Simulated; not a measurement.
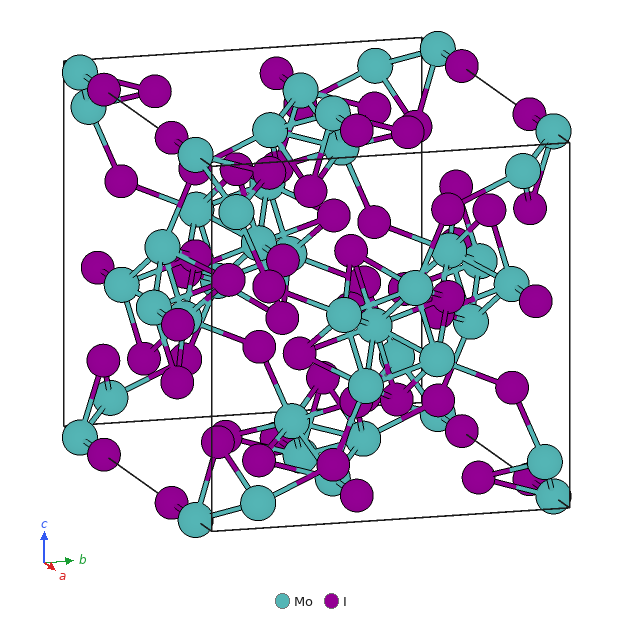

Ball-and-stick representation of a periodic structure, projected slightly off an axis. The edges of the conventional unit cell are marked.

In words:

- The formula is MoI2.
- The lattice is base-centred orthorhombic and the space group Cmce (No. 64).
- In the cell are 24 Mo, 48 I, which makes 24 formula units.
- The neighbours of Mo are five I and four Mo.
- Counting contacts within bonding distance, the coordination numbers are I 1 to 3 (mean 2.5).
- The bonds build MoI2 layers parallel to (100).

Origin of the cell: a structure listed in the Materials Project. The final geometry of a relaxation with DFT PBE, scalar-relativistic, plane waves, PAW is shown.

The PBE cell relaxation behind this (36 atoms in its input) took 1.9 min (wall time) on 8 threads of Intel Xeon 6975P-C (Granite Rapids), with a peak memory of 16 GiB. The host was shared, and the program was a development build.
